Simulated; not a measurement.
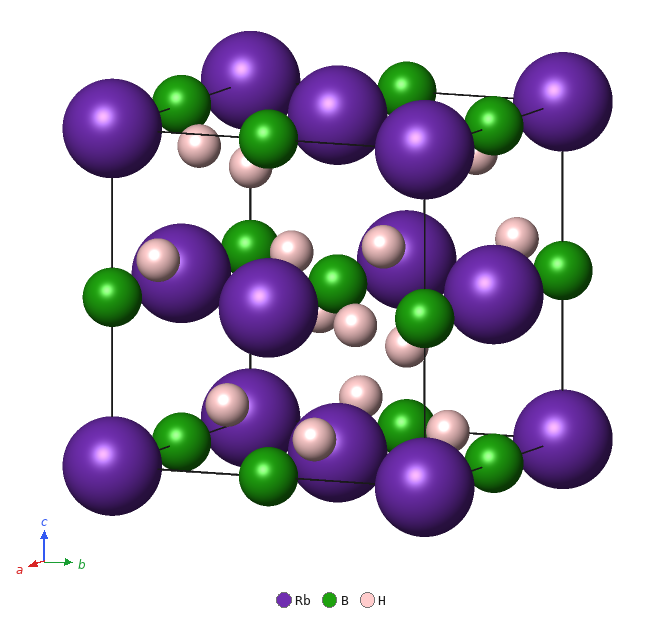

This spheres-only model is shown slightly off an axis. The parallelepiped is the conventional unit cell.

RbBH₄, space group F-43m (No. 216), a = 6.933 Å, b = 6.933 Å, c = 6.933 Å, α = 90.00°, β = 90.00°, γ = 90.00°. The cell started as a structure listed in the Materials Project. Earlier steps of the study, as a rule a relaxation of our own, may have changed the cell and positions, so they can lie some per cent off the listed ones. The program was used for an electronic-structure calculation on it.

This one geometry was computed with an electronic-structure code (DFT, plane waves, PAW) at six levels of theory: r2SCANh, r2SCAN, dielectric-dependent PBE0 (fraction 1/eps_inf of PBE), PBE0, HSE06 and LDA. It was relaxed beforehand with r2SCAN.

Q: How does the band gap change with the level of theory?

A: LDA: a gap of 5.64 eV, indirect; r2SCAN: a gap of 6.49 eV, indirect; r2SCANh: a gap of 7.21 eV, indirect; HSE06: a gap of 7.34 eV, indirect; PBE0: a gap of 8.10 eV, indirect; dielectric-dependent PBE0 (fraction 1/eps_inf of PBE): a gap of 9.61 eV, indirect.

Q: Collect the results in a table.

A:
| level | cutoff (eV) | k-mesh of the run's cell | gap (eV) | pressure (GPa) |
| --- | --- | --- | --- | --- |
| r2SCANh | 500 | 4×4×4 | 7.21 | -0.1 |
| r2SCAN | 500 | 6×6×6 | 6.49 | 0.0 |
| dielectric-dependent PBE0 (fraction 1/eps_inf of PBE) | 420 | 4×4×4 | 9.61 | -0.1 |
| PBE0 | 420 | 4×4×4 | 8.10 | 0.3 |
| HSE06 | 420 | 4×4×4 | 7.34 | 0.4 |
| LDA | 420 | 6×6×6 | 5.64 | -1.1 |

Gaps are taken on the k-mesh, the band path or extra points of each run.

Timing: 6 timed runs behind this (inputs of 6 atoms) needed 0.78 to 18 s of wall time each (median 13 s), on 4 threads of Arm Neoverse V2. Among them: LDA single point, 0.78 s; r2SCAN single point, 1.7 s; PBE0 single point, 13 s; HSE06 single point, 13 s; r2SCANh single point, 17 s. The times give a sense of scale, and aren't a controlled comparison. The hosts were shared with other jobs. The program was a development build.
